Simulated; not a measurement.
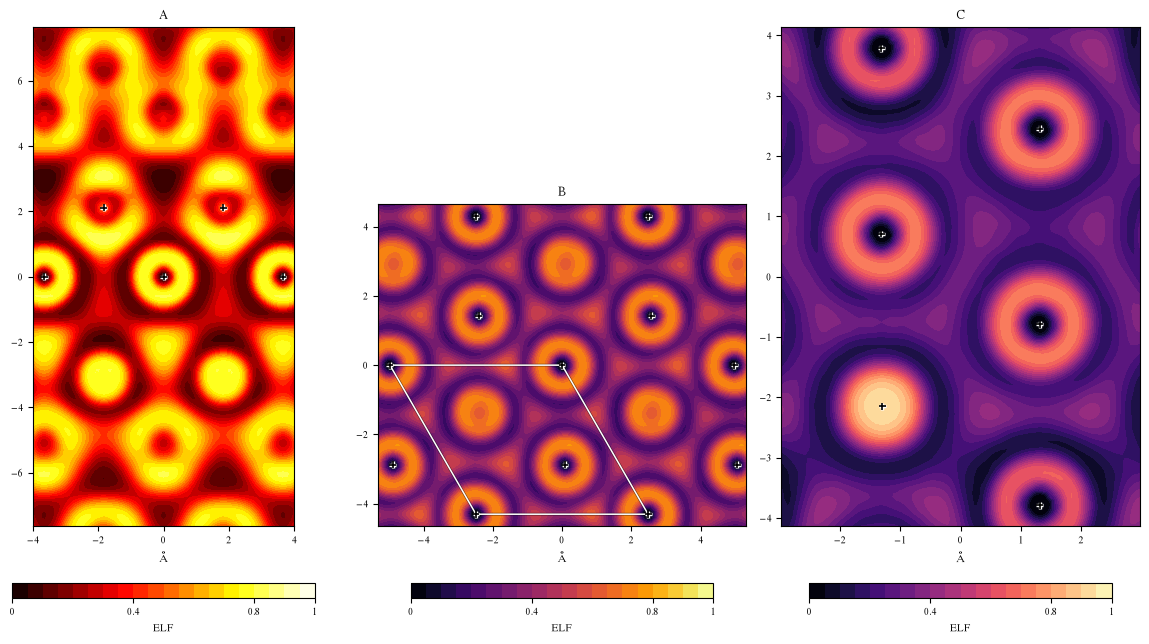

The ELF of 3 systems, each on a plane through atoms (crosses mark nuclei in the plane).

The calculation used an electronic-structure code, DFT PBEsol, scalar-relativistic, plane waves, PAW.

System 1: ZrSi$_{2}$, the (100) plane of the conventional cell. Space group P2₁/m; not relaxed (largest force 1.8 eV/Å).

```
CELL_PARAMETERS angstrom
-3.67426 0.00000 0.00000
0.00000 0.00000 3.65677
0.73485 14.56589 0.00000
ATOMIC_POSITIONS crystal
Zr 0.52094 0.75000 0.60472
Zr 0.92094 0.75000 0.10472
Zr 0.47906 0.25000 0.39528
Zr 0.07906 0.25000 0.89528
Si 0.58921 0.75000 0.94604
Si 0.98921 0.75000 0.44604
Si 0.41079 0.25000 0.05396
Si 0.01079 0.25000 0.55396
Si 0.44995 0.75000 0.24977
Si 0.04995 0.75000 0.74977
Si 0.55005 0.25000 0.75023
Si 0.95005 0.25000 0.25023
```

System 2: Ta, the (001) plane of the conventional cell. Space group P1; a cell that goes back to a database of computed crystals (as listed there, or changed since), not necessarily the ambient phase; not relaxed (largest force 1.0 eV/Å); computed pressure about −2 GPa in this cell.

```cif
data_structure
_symmetry_space_group_name_H-M 'P 1'
_symmetry_Int_Tables_number 1
_cell_length_a 4.9705
_cell_length_b 4.9705
_cell_length_c 8.3684
_cell_angle_alpha 90.000
_cell_angle_beta 90.000
_cell_angle_gamma 120.000
_cell_volume 179.05
loop_
_atom_site_label
_atom_site_type_symbol
_atom_site_fract_x
_atom_site_fract_y
_atom_site_fract_z
_atom_site_occupancy
Ta1 Ta 0.68478 0.66380 0.02910 1
Ta2 Ta 0.32242 0.98465 0.97870 1
Ta3 Ta 0.00562 0.31651 0.99220 1
Ta4 Ta 0.33112 0.31015 0.47090 1
Ta5 Ta 0.67608 0.98465 0.52130 1
Ta6 Ta 0.00562 0.67017 0.50780 1
Ta7 Ta 0.32051 0.70170 0.25000 1
Ta8 Ta 0.65384 0.36837 0.75000 1
```

System 3: TiCr$_{2}$W$_{7}$C$_{10}$, the (010) plane of the conventional cell. Space group P1; a generated structure, not necessarily the stable one; spin-polarised.

```cif
data_structure
_symmetry_space_group_name_H-M 'P 1'
_symmetry_Int_Tables_number 1
_cell_length_a 5.2464
_cell_length_b 5.2773
_cell_length_c 8.0158
_cell_angle_alpha 84.032
_cell_angle_beta 70.905
_cell_angle_gamma 70.876
_cell_volume 198.14
loop_
_atom_site_label
_atom_site_type_symbol
_atom_site_fract_x
_atom_site_fract_y
_atom_site_fract_z
_atom_site_occupancy
C1 C 0.95004 0.74695 0.59900 1
C2 C 0.85710 0.25411 0.79979 1
C3 C 0.34585 0.74480 0.79948 1
C4 C 0.75241 0.75286 0.99033 1
C5 C 0.14969 0.74752 0.20709 1
C6 C 0.04347 0.24675 0.39732 1
C7 C 0.55928 0.75083 0.39804 1
C8 C 0.45356 0.25312 0.59856 1
C9 C 0.25683 0.24517 0.99202 1
C10 C 0.64664 0.25160 0.20572 1
Ti1 Ti 0.70345 0.49954 0.59516 1
Cr1 Cr 0.09740 0.49951 0.81135 1
Cr2 Cr 0.80318 0.99722 0.38954 1
W1 W 0.19983 0.00058 0.60157 1
W2 W 0.61006 0.00147 0.77689 1
W3 W 0.99746 0.99686 0.00791 1
W4 W 0.39791 0.99844 0.20803 1
W5 W 0.29262 0.49768 0.41867 1
W6 W 0.50523 0.49910 0.99110 1
W7 W 0.90604 0.50184 0.18877 1
```

**Match each panel to its system.**

Panel A is system 1, ZrSi$_{2}$: the plane holds Zr and Si. Panel B is system 2, Ta: the plane holds Ta. Panel C is system 3, TiCr$_{2}$W$_{7}$C$_{10}$: the plane holds Ti, Cr and W.

Timing: 3 timed runs behind this (PBEsol single point; inputs of 8 to 20 atoms) needed 37 s to 2.2 min of wall time each, on 2 to 4 threads of AMD EPYC 9R45 (Zen 5) or Intel Xeon 6975P-C (Granite Rapids). Launch command of the longest: `dft run input.yaml --threads 4 --pin off --max-ram 9216MiB --backend cpu --events-out ev --progress --plain --runs-dir out`. The hosts were shared with other jobs. The program was a development build.
